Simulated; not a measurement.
# Calculations on SiNi$_{2}$

Part 1: Relaxation

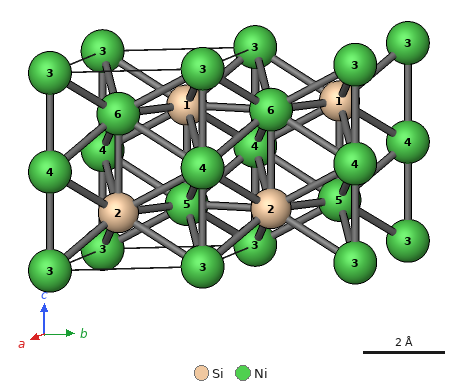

Solid SiNi2 (set up in P6_3/mmc), before the relaxation. Style: ball-and-stick. Shown: the cell of the calculation, repeated 1 × 2 × 1 with one cell outlined, slightly off an axis.

Method: DFT PBEsol, scalar-relativistic, plane waves, PAW.

The input:
```yaml
crystal:
  lattice:
    - [3.8359985066, 0.0, 0.0]
    - [-1.9179992533, 3.3220721556, 0.0]
    - [0.0, 0.0, 4.948]
  atoms:
    - { symbol: Si, position: [0.3333333333, 0.6666666667, 0.75] }
    - { symbol: Si, position: [0.6666666667, 0.3333333333, 0.25] }
    - { symbol: Ni, position: [0.0, 0.0, 0.0] }
    - { symbol: Ni, position: [0.0, 0.0, 0.5] }
    - { symbol: Ni, position: [0.3333333333, 0.6666666667, 0.25] }
    - { symbol: Ni, position: [0.6666666667, 0.3333333333, 0.75] }
basis:
  ecutwfc: 420
kpoints:
  mp_grid: { grid: [12, 12, 8] }
hamiltonian:
  xc: pbesol
scf:
  occupations: { method: gaussian, width: 0.1 }
output:
  forces: true
  stress: true
  eigenvalues: true
  write_density: true
  write_potential: true
  elf: true
  volumetric_format: npy
relax:
  adjacent_minimum: "off"
  f_tol: 0.005
  max_steps: 80
  cell: { stress_tol: 0.05 }
```

Launched with:
```bash
dft run input.yaml --threads 1 --pin off --max-ram 2560MiB --backend cpu --events-out ev --progress --plain --runs-dir out
```

### Predict the outcome.

No atom moves by more than 0.005 Å relative to the cell. Cell: a = b 3.836 → 3.868 Å (+0.8 %), c 4.948 → 4.917 Å (−0.6 %). Volume +1.1 %. Some distances before and after: Si1–Ni6 2.215 → 2.233 Å, Ni3–Ni4 2.474 → 2.458 Å, Si1–Ni5 2.474 → 2.458 Å, Si1–Ni3 2.537 → 2.549 Å. The space group stays P6_3/mmc (No. 194). Over 3 accepted moves (4 points after the start) the energy falls by 14.8 meV per cell of the calculation. All forces vanish by symmetry, so only the cell relaxes. Pressure: 2.88 GPa at the start and −0.01 GPa at the end. The SCF was repeated once at an unchanged geometry on a basis and grid sized afresh for the cell, which shifted the energy by 0.3 meV per cell of the calculation at most.

Step by step:

```
step  E − E(0), meV/atom  pressure, GPa  volume, Å³/atom                      note
   0                0.00           2.88           10.509                          
   1               -1.64           1.35           10.569                          
   2               -2.41          -0.03           10.622                          
   3               -2.41          -0.02           10.621                          
   4               -2.46          -0.01           10.621  same geometry, new basis
```

The end point in the same view:

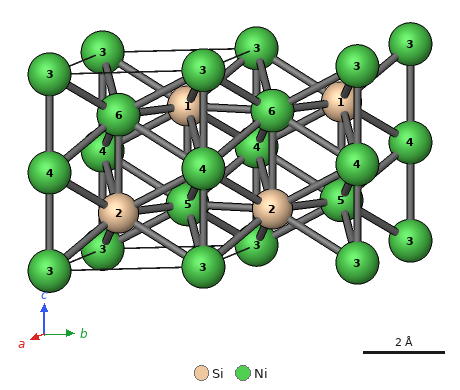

Limits of the set-up: an element that often carries a moment was run without spin polarisation.

Part 2: Relaxation

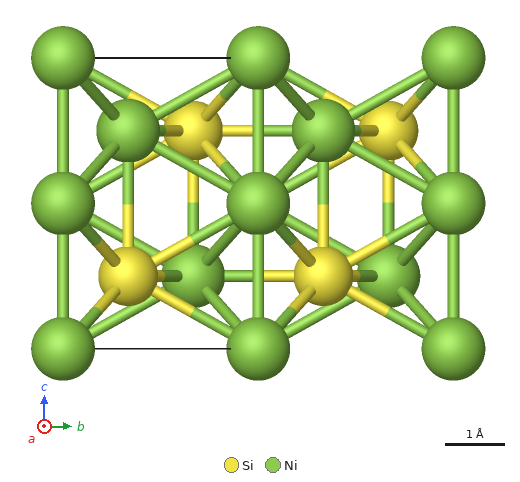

This is the input geometry for a relaxation of crystalline SiNi$_{2}$ (set up in P6_3/mmc). The picture is a ball-and-stick view of the cell of the calculation, repeated 1 × 2 × 1 with one cell outlined, seen along the a axis.

All numbers below come from an electronic-structure code, DFT r2SCAN, scalar-relativistic, plane waves, PAW.

The input:
```yaml
crystal:
  lattice:
    - [3.8359985066, 0.0, 0.0]
    - [-1.9179992533, 3.3220721556, 0.0]
    - [0.0, 0.0, 4.948]
  atoms:
    - { symbol: Si, position: [0.3333333333, 0.6666666667, 0.75] }
    - { symbol: Si, position: [0.6666666667, 0.3333333333, 0.25] }
    - { symbol: Ni, position: [0.0, 0.0, 0.0] }
    - { symbol: Ni, position: [0.0, 0.0, 0.5] }
    - { symbol: Ni, position: [0.3333333333, 0.6666666667, 0.25] }
    - { symbol: Ni, position: [0.6666666667, 0.3333333333, 0.75] }
basis:
  ecutwfc: 500
kpoints:
  mp_grid: { grid: [12, 12, 8] }
hamiltonian:
  xc: r2scan
scf:
  occupations: { method: gaussian, width: 0.1 }
output:
  forces: true
  stress: true
  eigenvalues: true
relax:
  adjacent_minimum: "off"
  f_tol: 0.005
  max_steps: 80
  cell: { stress_tol: 0.05 }
```

Command:
```bash
dft run input.yaml --threads 1 --pin off --max-ram 2560MiB --backend cpu --events-out ev --progress --plain --runs-dir out
```

**Where does the relaxation end?**

The energy falls by 2.7 meV per atom in 4 accepted moves (5 points after the start). All forces vanish by symmetry, so only the cell relaxes. The pressure goes from 3.49 to 0.01 GPa. The SCF was repeated once at an unchanged geometry on a basis and grid sized afresh for the cell, which shifted the energy by 0.1 meV per atom at most. No atom moves by more than 0.005 Å relative to the cell. The volume changes by +1.3 %, with a = b 3.836 → 3.870 Å (+0.9 %), c 4.948 → 4.927 Å (−0.4 %). Among the contacts that change: Si1–Ni6 2.215 → 2.234 Å, Si1–Ni3 2.537 → 2.551 Å, Ni3–Ni5 2.537 → 2.551 Å, Si1–Ni5 2.474 → 2.463 Å. The space group stays P6_3/mmc (No. 194). The run took 2.5 min on 1 thread of Oxide Virtual Turin-like Processor (Zen 5) (shared host), peak memory 0.75 GiB.

After the run, drawn alike:

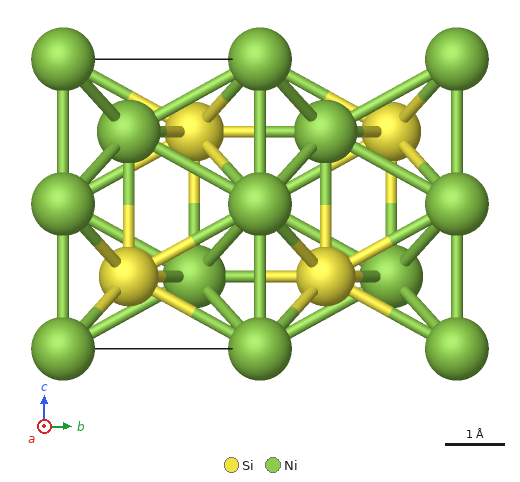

Limits of the set-up: an element that often carries a moment was run without spin polarisation.

Part 3: A change

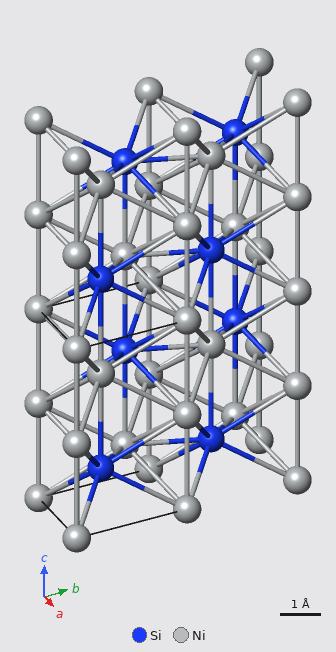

Reference structure: crystalline SiNi2 (set up in P6_3/mmc). A ball-and-stick model of the cell of the calculation, repeated 1 × 2 × 2 with one cell outlined, seen slightly off an axis.

Method: DFT PBEsol, scalar-relativistic, plane waves, PAW. (plane-wave cutoff 420 eV; k-point mesh 12 × 12 × 8; occupations gaussian; smearing width 0.1 eV; no spin polarisation)

The variant: Uniaxial strain along c, +6.0 %, is applied. The a and b axes and the atoms are relaxed.

Input
```yaml
crystal:
  lattice:
    - [3.8104367026, 0.0, 0.0]
    - [-1.9052183513, 3.2999349839, 0.0]
    - [0.0, 0.0, 5.2120043874]
  atoms:
    - { symbol: Si, position: [0.3333333333, 0.6666666667, 0.75] }
    - { symbol: Si, position: [0.6666666667, 0.3333333333, 0.25] }
    - { symbol: Ni, position: [0.0, 0.0, 0.0] }
    - { symbol: Ni, position: [0.0, 0.0, 0.5] }
    - { symbol: Ni, position: [0.3333333332, 0.6666666668, 0.25] }
    - { symbol: Ni, position: [0.6666666668, 0.3333333332, 0.75] }
basis:
  ecutwfc: 420
kpoints:
  mp_grid: { grid: [12, 12, 8] }
hamiltonian:
  xc: pbesol
scf:
  occupations: { method: gaussian, width: 0.1 }
output:
  forces: true
  stress: true
  eigenvalues: true
relax:
  adjacent_minimum: "off"
  f_tol: 0.008
  max_steps: 40
  cell: { stress_tol: 0.015, fix: [c, angles] }
```

Run as
```bash
dft run input.yaml --threads 1 --pin off --max-ram 2560MiB --backend cpu --events-out ev --progress --plain --runs-dir out
```

> Predict the response.

The energy rises by 30.3 meV per atom. Pressure: 0.0 GPa before, −4.6 GPa after. The principal stresses (compression positive) are −13.8 GPa along c and none across it. Cell: a = b 3.868 → 3.822 Å (−1.2 %), c 4.917 → 5.212 Å (+6.0 %). Volume +3.5 %. The atoms keep their places relative to the cell (all moves are under 0.005 Å). Near-neighbour distances before and after: Ni–Si 2.458 → 2.606 Å, Ni–Ni 2.458 → 2.606 Å, Ni–Si 2.233 → 2.207 Å, Ni–Ni 2.549 → 2.563 Å. The space group stays P6_3/mmc (No. 194).

Drawn alike, the variant:

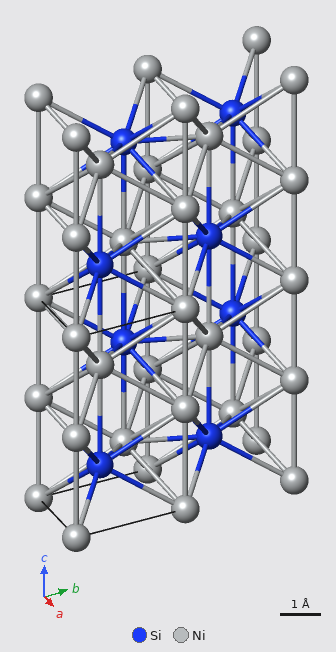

Limits of the set-up: an element that often carries a moment was run without spin polarisation.

Part 4: A change

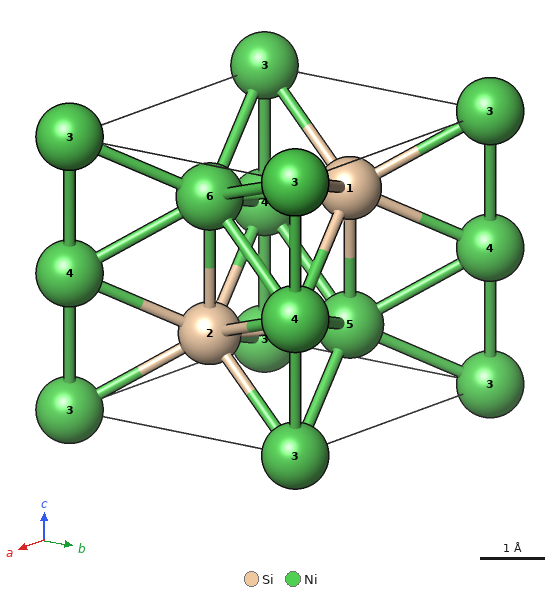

Reference structure: solid SiNi2 (set up in P6_3/mmc). A ball-and-stick model of the cell of the calculation, seen from a free direction.

Theory: DFT r2SCAN, scalar-relativistic, plane waves, PAW. Settings: plane-wave cutoff 500 eV; k-point mesh 12 × 12 × 8; occupations gaussian; smearing width 0.1 eV; no spin polarisation.

Now this is done to it. Uniaxial strain along c, −4.0 %, is applied. The a and b axes and the atoms are relaxed.

Q: Predict the response.

A: Cell: a = b 3.870 → 3.902 Å (+0.8 %), c 4.927 → 4.730 Å (−4.0 %). Volume −2.4 %. The atoms keep their places relative to the cell (all moves are under 0.005 Å). Near-neighbour distances before and after: Ni–Ni 2.463 → 2.365 Å, Ni–Si 2.463 → 2.365 Å, Ni–Si 2.234 → 2.253 Å, Ni–Ni 2.551 → 2.544 Å. The space group stays P6_3/mmc (No. 194). Energy change: +19.5 meV per atom. Pressure: 0.0 GPa before, 5.2 GPa after. The principal stresses (compression positive) are 15.7 GPa along c and none across it.

The changed structure in the same view:

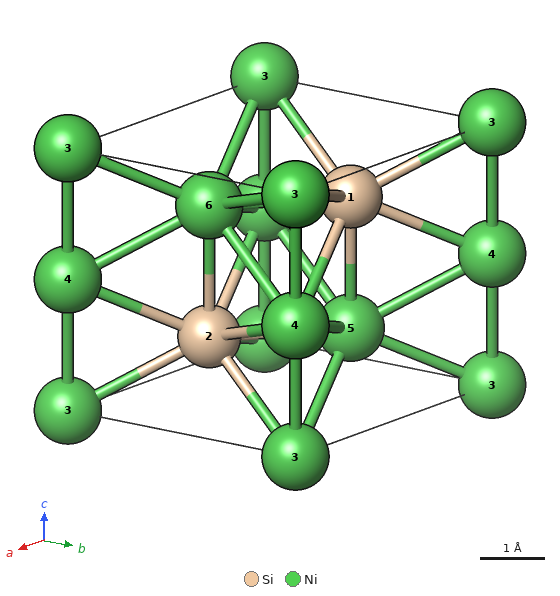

Limits of the set-up: an element that often carries a moment was run without spin polarisation.

Part 5: Series

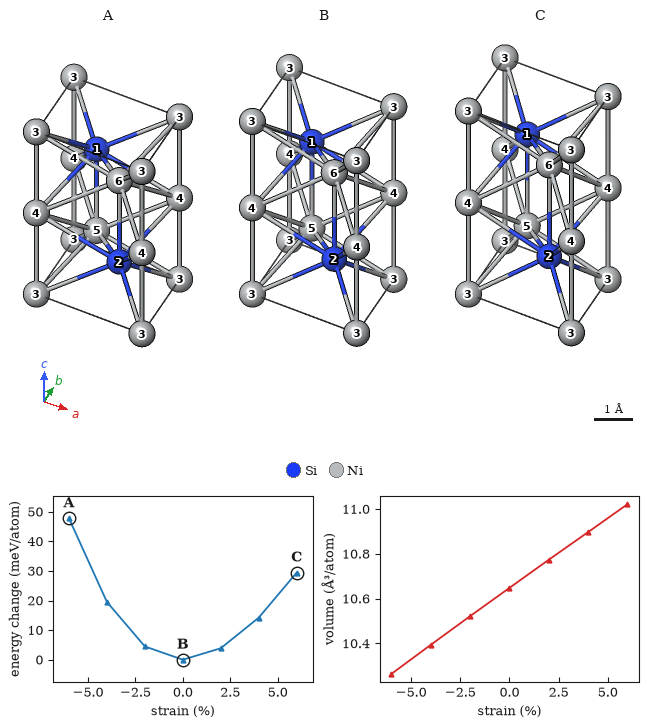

Members of a series of calculations on solid SiNi2 (set up in P6_3/mmc), marked on the first curve. Style: ball-and-stick. Shown: the cell of the calculation, from a free direction.

These are results of DFT r2SCAN, scalar-relativistic, plane waves, PAW, not measurements. (plane-wave cutoff 500 eV; k-point mesh 12 × 12 × 8; occupations gaussian; smearing width 0.1 eV; no spin polarisation)

Q: Which kind of strain is it, and how does the structure respond?

A: Uniaxial strain along c; a, b and atoms relaxed. A (strain −6.0 %): energy change 47.8 meV/atom, volume 10.26 Å³ per atom. B (strain 0.0 %): energy change 0.0 meV/atom, volume 10.65 Å³ per atom. C (strain 6.0 %): energy change 29.4 meV/atom, volume 11.02 Å³ per atom. The rest compares A with C. The volume changes by +7.4 %, with a = b 3.919 → 3.824 Å (−2.4 %), c 4.631 → 5.222 Å (+12.8 %). Some distances before and after: Ni–Si 2.316 → 2.611 Å, Ni–Ni 2.316 → 2.611 Å, Ni–Si 2.262 → 2.208 Å.

Limits of the set-up: an element that often carries a moment was run without spin polarisation.
